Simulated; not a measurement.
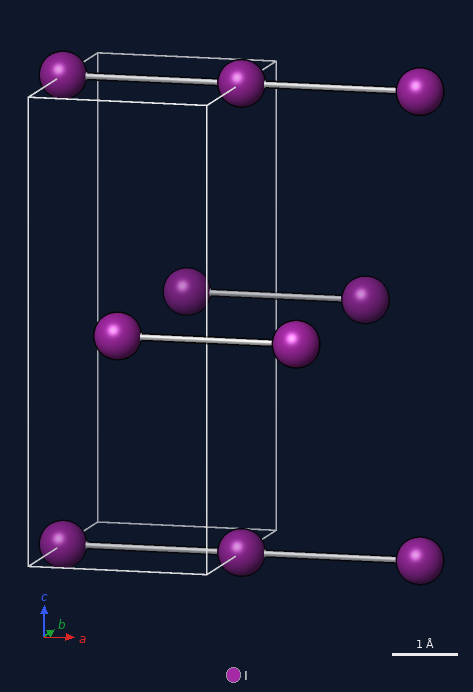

This is a symmetric starting cell of I. The picture is a ball-and-stick view of the conventional cell (2 times the calculation's cell), repeated 2 × 1 × 1 with one cell outlined, seen slightly off an axis. Lengths and directions refer to the drawn axes.

Method: DFT PBEsol, scalar-relativistic, plane waves, PAW. Settings: plane-wave cutoff 420 eV; k-point mesh 12 × 12 × 18; occupations gaussian; smearing width 0.1 eV; no spin polarisation.

Change: The cell is strained by +4.0 % along c, −3.4 % along [1 −1 0], −6.7 % along [2 1 0] (volume −6.3 %), the atoms keeping their fractional coordinates. No relaxation follows. The starting cell wasn't computed here and needn't be at equilibrium, so the pressure needn't be due to the change alone.

Q: What is the effect?

A: Near-neighbour distances before and after: I–I 2.880 → 2.715 Å. The space group stays C2/m (No. 12). The pressure is 5.6 GPa (not all of it need come from the change, since the unchanged cell can be under pressure at this level too). The principal stresses (compression positive) are 18.6 GPa along a, −0.5 GPa along c, −1.3 GPa along b. All forces vanish by symmetry.

The changed structure in the same view:

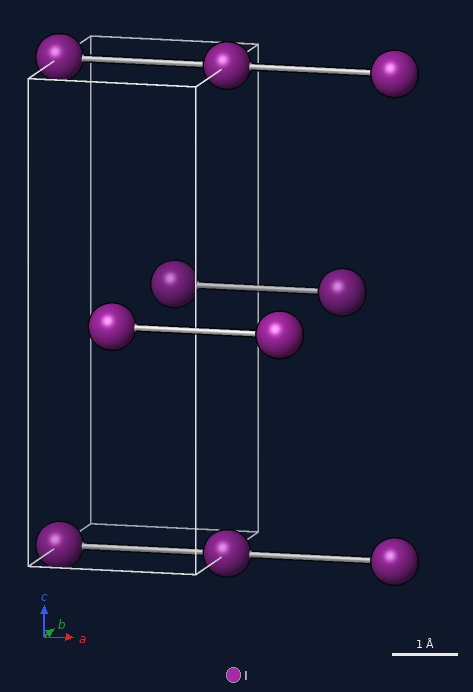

Limits of the set-up: an odd number of electrons was run without spin polarisation, which fails if the electron would localise.

The PBEsol single point behind this took 21 s of wall time on one thread (processor not recorded). The program was a development build.
